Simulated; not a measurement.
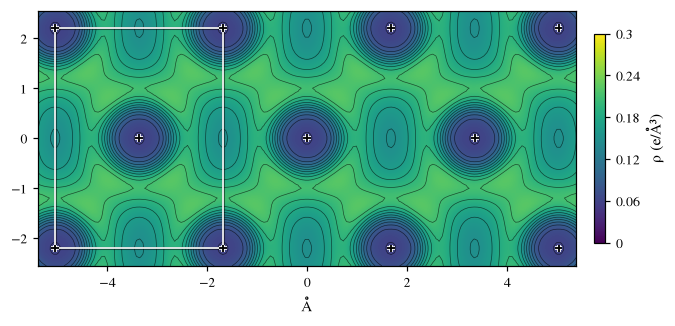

The valence charge density (pseudo) on a plane through atoms (crosses mark nuclei in the plane).

These are results of DFT r2SCAN, scalar-relativistic, plane waves, PAW, not measurements.

Candidates:
A. Al, a = 3.36 Å, b = 3.36 Å, c = 2.86 Å, α = 90.00°, β = 90.00°, γ = 90.00°. Space group I4/mmm; a cell that goes back to a database of computed crystals (as listed there, or changed since), not necessarily the ambient phase; computed without spin polarisation.
B. Ge, a = 5.15 Å, b = 5.15 Å, c = 2.79 Å, α = 90.00°, β = 90.00°, γ = 90.00°. Space group I4₁/amd; a cell that goes back to a database of computed crystals (as listed there, or changed since), not necessarily the ambient phase.
C. TiAs, a = 3.62 Å, b = 3.62 Å, c = 6.02 Å, α = 90.00°, β = 90.00°, γ = 120.00°. Space group P6₃/mmc; a structure from a database of computed crystals, not necessarily the ambient phase; changed on purpose from its base cell (volume × 0.97, shape and atoms relaxed); computed pressure about 4 GPa in this cell; computed without spin polarisation.

Q: Which candidate gave the map?

A: Candidate A: Al on the (011) plane of the conventional cell, which holds Al. Al–Al (2.77 Å): the density is about 0.22 e/Å³ at the midpoint.

Wall times, where recorded: r2SCAN single point, 49 s on one thread of AMD EPYC (Zen 3); r2SCAN fixed-volume relaxation (4 atoms), 75 s on one thread of Arm Neoverse V2. Launch command: `dft run input.yaml --threads 1 --pin off --max-ram 2560MiB --backend cpu --events-out ev --progress --plain --runs-dir out`. This isn't a like-for-like benchmark. The hosts were shared, so the times are rough. The program was a development build.
